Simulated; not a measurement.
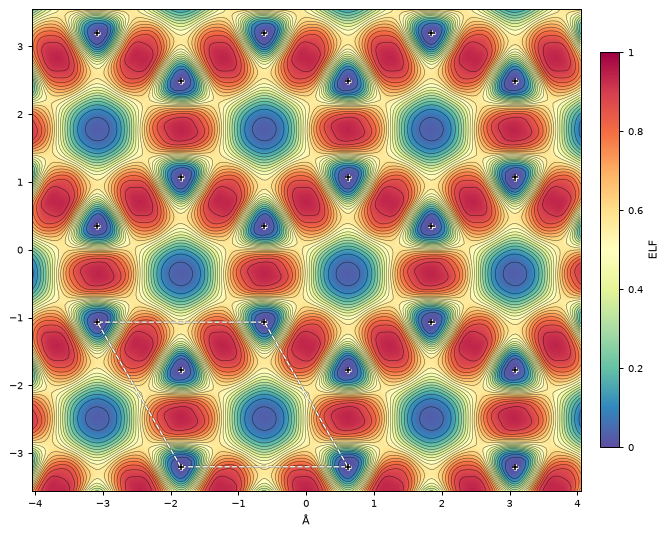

The electron localisation function on a plane through atoms (crosses mark nuclei in the plane).

Level of theory: DFT PBE+D3(BJ), scalar-relativistic, plane waves, PAW.

Candidates:
A. C, a = 2.46 Å, b = 2.46 Å, c = 6.74 Å, α = 90.00°, β = 90.00°, γ = 120.00°. Space group P6₃/mmc.
B. SiC24F4 (slab), a = 4.93 Å, b = 4.93 Å, c = 27.85 Å, α = 90.00°, β = 90.00°, γ = 120.00°. 

Which system is this?

Answer. Candidate A: C on the (001) plane of the conventional cell, which holds C. C–C (1.42 Å): the ELF peaks at about 0.95 between the atoms.

Cost: of two timed runs behind this, the shorter needed 53 s of wall time and the longer 5.8 min, on 1 to 4 threads of Arm Neoverse V2 or Intel Xeon Platinum 8259CL (Skylake/Cascade Lake). Shared hosts; development build.
